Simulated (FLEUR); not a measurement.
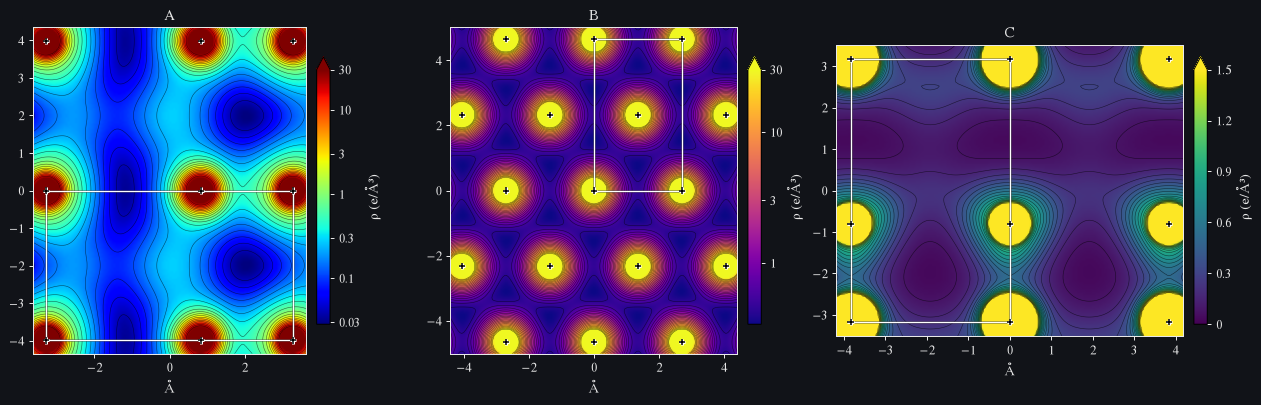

The electron density of 3 systems, each on a plane through atoms (crosses mark nuclei in the plane).

Computed with FLEUR, Kohn-Sham DFT of a periodic cell, PBEsol, all-electron.

System 1: GaAs, the (11̄0) plane of the conventional cell. Space group P6₃mc; a structure from a database of computed crystals, not necessarily the ambient phase.

```
CELL_PARAMETERS angstrom
3.99359 0.00000 0.00000
-1.99680 3.45855 0.00000
0.00000 0.00000 6.58611
ATOMIC_POSITIONS crystal
As 0.66667 0.33333 0.87402
As 0.33333 0.66667 0.37402
Ga 0.66667 0.33333 0.49998
Ga 0.33333 0.66667 0.99998
```

System 2: Ir, the (011) plane of the conventional cell. Space group I4/mmm; changed on purpose from its base cell (strain component 3 = -0.01).

```xyz
2
Lattice="1.9156 -1.9156 0.0000 1.9156 1.9156 0.0000 0.0000 0.0000 3.7929" Properties=species:S:1:pos:R:3 pbc="T T T"
Ir    0.0000    0.0000    0.0000
Ir    1.9156    0.0000    1.8964
```

System 3: GaP, the (010) plane of the conventional cell. Space group P6₃mc; a structure from a database of computed crystals, not necessarily the ambient phase.

Which map belongs to which system?

Panel A is system 1, GaAs: the plane holds As and Ga. Ga–As (2.46 Å): ρ is about 0.48 e/Å³ halfway. Panel B is system 2, Ir: the plane holds Ir. Ir–Ir (2.70 Å): the density is about 0.47 e/Å³ at the midpoint. Panel C is system 3, GaP: the plane holds Ga and P. Ga–P (2.37 Å): the density is about 0.54 e/Å³ at the midpoint.

Timing: 3 timed runs behind this (PBEsol single point) needed 40 s to 3.2 min of wall time each, on 1 to 4 threads or MPI ranks of various Arm Neoverse and Intel Xeon processors. Launch command of the longest: `inpgen -f crystal.txt -profile fastHighL; mpirun -n 4 fleur_MPI -pe_per_kpt 1`. The hosts were shared, so the times are rough.
